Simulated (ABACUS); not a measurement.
# A series of single points on TaRu

System: TaRu (2 atoms in the cell).
Method: Kohn-Sham DFT of a periodic cell, PBE, PseudoDojo NC SR 0.4.1 PBE standard, no spin polarisation (ABACUS 3.10.1).

The 7 runs differ only in the geometry, by an even scaling of the cell at fixed fractional positions. The structure derives from an entry of the Crystallography Open Database.

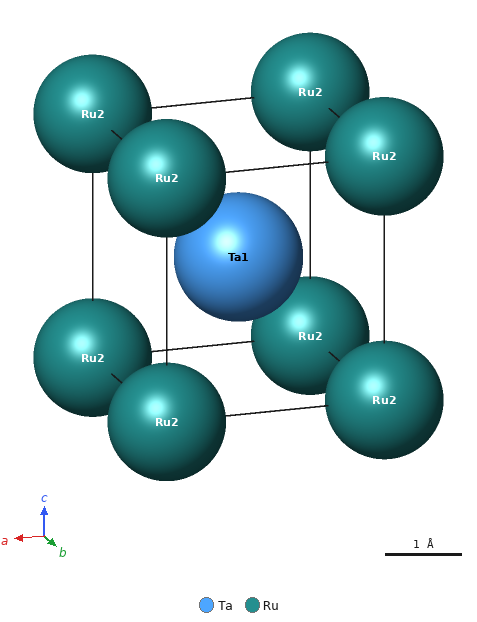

Figure 1. The structure of run 4 (spheres-only view of the cell of the calculation, seen at an oblique angle; atoms are numbered from 1 in the order of the input).

## Input of run 4
```
INPUT_PARAMETERS
suffix              TaRu
calculation         scf
basis_type          lcao
pseudo_dir          ./
orbital_dir         ./
symmetry            1
dft_functional      pbe
ecutwfc             100
pseudo_rcut         10
nspin               1
nbands              19
ks_solver           genelpa
smearing_method     fd
smearing_sigma      0.00367493
scf_thr             1e-07
scf_nmax            100
mixing_type         broyden
mixing_beta         0.7
cal_force           1
cal_stress          1
out_mul             1
```

## File STRU of run 4
```
ATOMIC_SPECIES
Ta 180.9479 Ta.upf
Ru 101.0700 Ru.upf

NUMERICAL_ORBITAL
Ta_confined-atom_7au_3s2p2d1f.orb
Ru_confined-atom_7au_3s2p2d1f.orb

LATTICE_CONSTANT
1.8897261246

LATTICE_VECTORS
3.0530000000 0.0000000000 0.0000000000
0.0000000000 3.0530000000 0.0000000000
0.0000000000 0.0000000000 3.3890000000

ATOMIC_POSITIONS
Direct

Ta
0.0
1
0.5000000000 0.5000000000 0.5000000000 1 1 1

Ru
0.0
1
0.0000000000 0.0000000000 0.0000000000 1 1 1
```

## File KPT of run 4
```
K_POINTS
0
Gamma
9 9 8 0 0 0
```

Command:
```bash
OMP_NUM_THREADS=1 mpirun -np 4 abacus > log
```

Run 5 differs from it as follows:
```diff
-3.0530000000 0.0000000000 0.0000000000
-0.0000000000 3.0530000000 0.0000000000
-0.0000000000 0.0000000000 3.3890000000
+3.0732191323 0.0000000000 0.0000000000
+0.0000000000 3.0732191323 0.0000000000
+0.0000000000 0.0000000000 3.4114443627
```

## Results, with one run withheld

| run | volume per atom (Å³) | free energy per atom, from the lowest run given (meV) | pressure (GPa) |
| --- | --- | --- | --- |
| 1 | 14.846 | 77.70 | 23.16 |
| 2 | 15.162 | 39.05 | 16.13 |
| 3 | 15.478 | 13.60 | 9.80 |
| 4 | 15.794 | 0.00 | 4.13 |
| 5 | 16.110 | ? | ? |
| 6 | 16.426 | 3.63 | −5.65 |
| 7 | 16.742 | 18.92 | −9.78 |

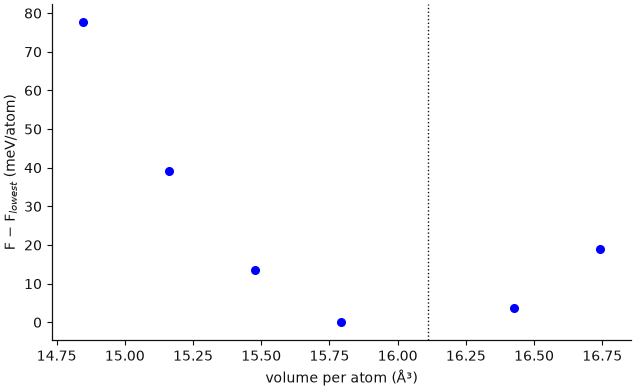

Figure 2. Free energy per atom of the runs given; the dotted line marks run 5.

Fit the runs given and predict run 5.

A cubic polynomial in V^(−2/3) (the Birch–Murnaghan form), fitted to the 6 runs given, misses them by at most 0.02 meV per atom. With x = V^(−2/3) − 0.15937 Å⁻², it reads F = 2.2508 + 5012.1 x + 1.1573e+06 x² + 1.2143e+06 x³ (meV per atom). At run 5 it gives −2.98 meV per atom, and the run itself gives −3.01. The slope of the fit gives a pressure −dF/dV of −1.01 GPa there, and the run prints −1.01 GPa. The fit has its minimum at 16.045 Å³ per atom, where V d²F/dV² gives 252 GPa. Cell shape and fractional positions are held, so this is the stiffness under even scaling; the relaxed bulk modulus wasn't computed.

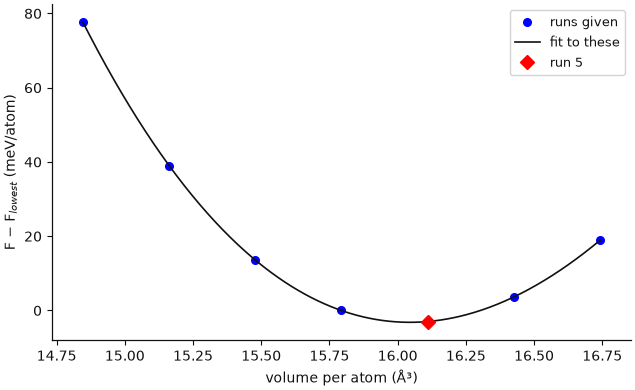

Figure 3. The fit and the withheld run.

## Some lines of the output (run 5)
```
[...]
 E_Fermi        1.5556515231         21.1657248168
 E_Fermi        1.5408992071         20.9650092606
 E_Fermi        1.5415894934         20.9744010874
 E_Fermi        1.5415863774         20.9743586919
 E_Fermi        1.5415242763         20.9735137635
 E_Fermi        1.5415333294         20.9736369366
 E_Fermi        1.5415325168         20.9736258811
 E_Fermi        1.5415326351         20.9736274902
 E_KS(sigma->0) -332.4057276765      -4522.6119442372
 E_Fermi        1.5415326032         20.9736270564
 final etot is -4522.6225167 eV
 EFERMI = 20.973627056 eV
 TOTAL-PRESSURE: -10.077325 KBAR
 !FINAL_ETOT_IS -4522.6225167466873245 eV
```

Notes: Points of doubt noted for this run: home made orbitals. Spin–orbit coupling is left out, which matters for Ta.

Wall time of the runs with 2 atoms in the input: PBE equation of state (6 runs), 4.8 to 7.7 s each; PBE single point, 7.2 s. They ran on 4 MPI ranks of Intel Xeon 6975P-C (Granite Rapids). The times give a sense of scale, and aren't a controlled comparison. The hosts were shared with other jobs, which can slow a run.
